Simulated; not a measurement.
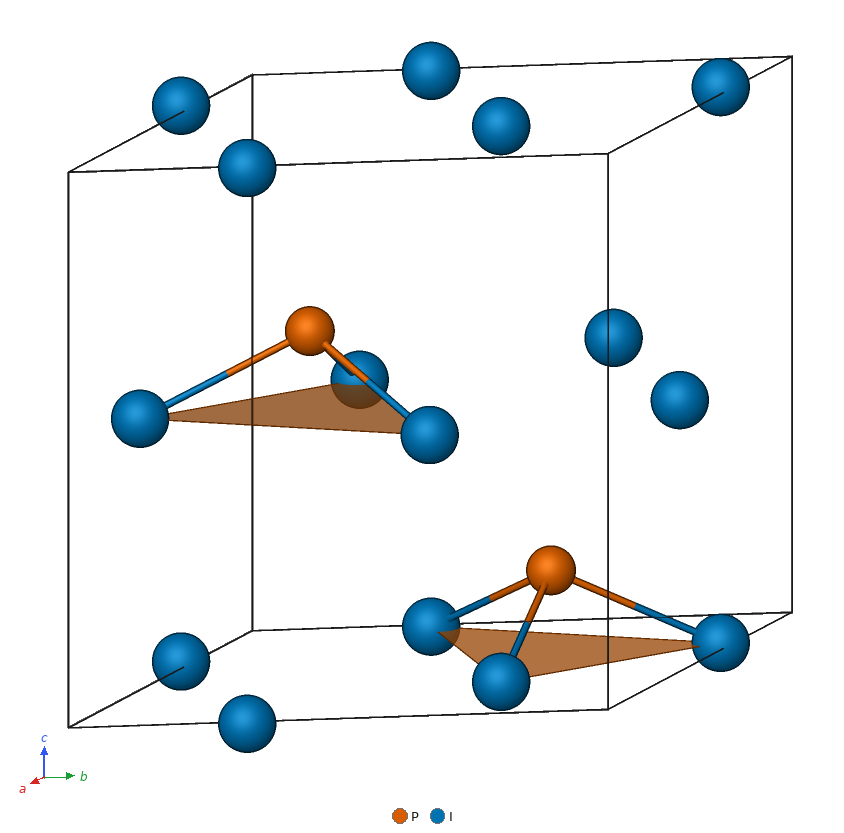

Polyhedral model, viewed slightly off an axis. The conventional unit cell is drawn as a box.

PI$_{3}$, space group P6_3 (No. 173), a = 7.068 Å, b = 7.068 Å, c = 7.289 Å, α = 90.00°, β = 90.00°, γ = 120.00°. The initial geometry was a structure listed in the Materials Project. Earlier steps of the study, as a rule a relaxation of our own, may have changed the cell and positions, so they can lie some per cent off the listed ones. It was run through an electronic-structure code as a DFT input.

This one geometry was computed with an electronic-structure code (DFT, plane waves, PAW) at five levels of theory: HSE06, r2SCAN, PBE, PBE0 and PBE with spin-orbit coupling.

### How does the band gap change with the level of theory?

PBE with spin-orbit coupling: a gap of 1.73 eV, indirect, though the smallest direct gap is only 4 meV larger; PBE: a gap of 1.92 eV, indirect; r2SCAN: a gap of 2.19 eV, direct; HSE06: a gap of 2.74 eV, direct; PBE0: a gap of 3.43 eV, direct.

### Collect the results in a table.

| level | cutoff (eV) | k-mesh of the run's cell | gap (eV) | pressure (GPa) |
| --- | --- | --- | --- | --- |
| HSE06 | 420 | 3×3×2 | 2.74 | 0.4 |
| r2SCAN | 500 | 6×6×4 | 2.19 | 0.7 |
| PBE | 420 | 6×6×4 | 1.92 | 1.3 |
| PBE0 | 420 | 3×3×2 | 3.43 | 0.3 |
| PBE with spin-orbit coupling | 420 | 6×6×4 | 1.73 | 1.5 |

Gaps are taken on the k-mesh, the band path or extra points of each run.

Cost: 5 timed runs behind this (inputs of 8 atoms) took 36 s to 3.1 min of wall time each (median 2.9 min), on 4 threads of Arm Neoverse V1. Among them: r2SCAN single point, 36 s; PBE band structure, 39 s; HSE06 single point, 2.9 min; PBE0 single point, 3.1 min. Each time covers all that its run computed. The hosts were shared, and the program was a development build.
